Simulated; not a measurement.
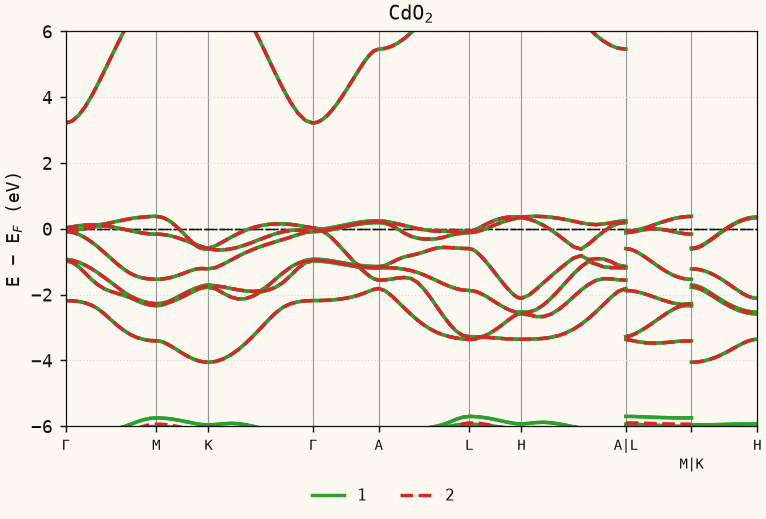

Band structures of CdI2-type CdO₂, space group P-3m1 (No. 164), 3 atoms in the cell (a = 3.476 Å, c = 4.148 Å (hexagonal axes)), by two methods on the same cell. Each is counted from its own Fermi level.

Question: Which curve is which? The methods: PBEsol+SOC, PBEsol.

Answer: 1 is PBEsol+SOC; 2 is PBEsol. PBEsol+SOC gives a metal and PBEsol gives a metal. Spin-orbit coupling splits levels that are degenerate without it.

Settings. PBEsol+SOC: built-in PAW, spin-orbit coupling, no magnetisation, 7×7×5 k mesh, 420 eV cutoff, Fermi-Dirac smearing of 0.05 eV. PBEsol: built-in PAW, no spin polarisation, no spin-orbit coupling, 9×9×7 k mesh, 420 eV cutoff, Fermi-Dirac smearing of 0.05 eV.

Bands are joined in order of energy. The cell is at −11 GPa in PBEsol and −11 GPa in PBEsol+SOC. The PAW data sets were made with another functional. The cell comes from a database of computed structures, and whether it is the stable form of this composition wasn't checked.

Wall times with 3 atoms in the input: PBEsol band structure, 3.8 s; PBEsol band structure with spin-orbit coupling, 34 s. They ran on 2 threads of Arm Neoverse V1. Each time covers all that its run computed. The hosts were shared with other jobs. The program was a development build.
